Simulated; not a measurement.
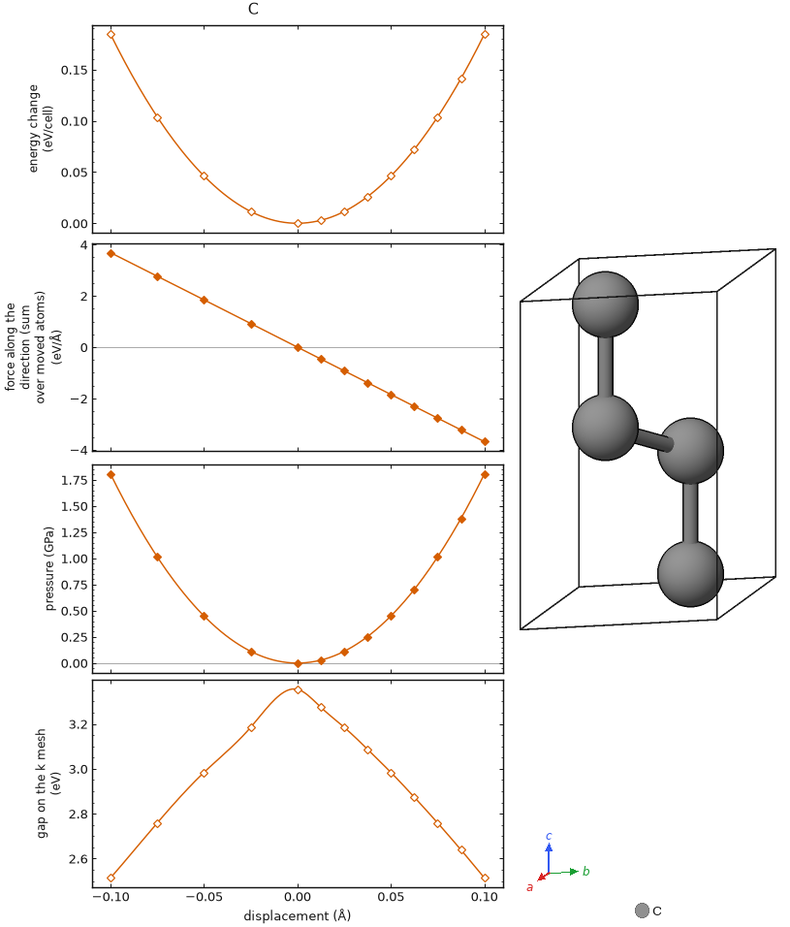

Method: one atom of a crystal moved along a line, all else fixed, by plane-wave density functional theory with PAW datasets, free energies less that of the undisturbed cell, pressure positive in compression; scalar-relativistic. Level: PBE, no spin polarisation.

```tsv
setting	value
wave cutoff	420 eV
k mesh	12×12×6
occupations	Gaussian
smearing width	0.05 eV
k shift	(0, 0, 0) (mesh steps)
start	relaxed
moved atom	1
direction	(-0.5, -0.866, 0) (Cartesian unit vector)
```

The given structure:
```yaml
crystal:
  lattice:
    - [2.51156, 0.00000, 0.00000]
    - [-1.25578, 2.17508, 0.00000]
    - [0.00000, 0.00000, 4.18036]
  atoms:
    - { symbol: C, position: [0.33333, 0.66667, 0.06273] }
    - { symbol: C, position: [0.66667, 0.33333, 0.56273] }
    - { symbol: C, position: [0.33333, 0.66667, 0.43727] }
    - { symbol: C, position: [0.66667, 0.33333, 0.93727] }
```

Energy change, force along the direction (sum over moved atoms), pressure and gap on the k mesh against displacement for C, space group P6_3/mmc (No. 194). The cell is drawn beside the plot.

The points at displacement −0.075, −0.025, 0.05 and 0.1 follow from computed ones by symmetry.

The energy rises on both sides of the starting structure, which is therefore the lowest of these points. The energy change is 0.1844 eV/cell at displacement −0.1000 Å and 0.1844 eV/cell at 0.1000 Å; the lowest computed point is at displacement 0.0000 Å (0.0000 eV/cell). The force along the direction (sum over moved atoms) falls from 3.68 eV/Å at displacement −0.1000 Å to −3.68 eV/Å at 0.1000 Å, and changes sign near 0.000 Å. The pressure goes from 1.804 GPa at displacement −0.1000 Å to 1.804 GPa at 0.1000 Å, not monotonically, with a low of −0.001 GPa at 0.0000 Å. The gap on the k mesh stays open and runs from 2.514 eV at displacement −0.1000 Å to 2.514 eV at 0.1000 Å, with its largest value, 3.354 eV, at 0.0000 Å.

Run times: 9 of the runs behind this (PBE single point; inputs of 4 atoms) took 0.93 to 7.4 s of wall time each (median 5.1 s), on 1 to 2 threads of Intel Xeon 6975P-C (Granite Rapids) or Intel Xeon Platinum 8259CL (Skylake/Cascade Lake). Launch command of the longest: `dft run input.yaml --threads 1 --pin off --max-ram 2560MiB --backend cpu --events-out ev --progress --plain --runs-dir out`. The hosts were shared, so the times are rough. The program was a development build.
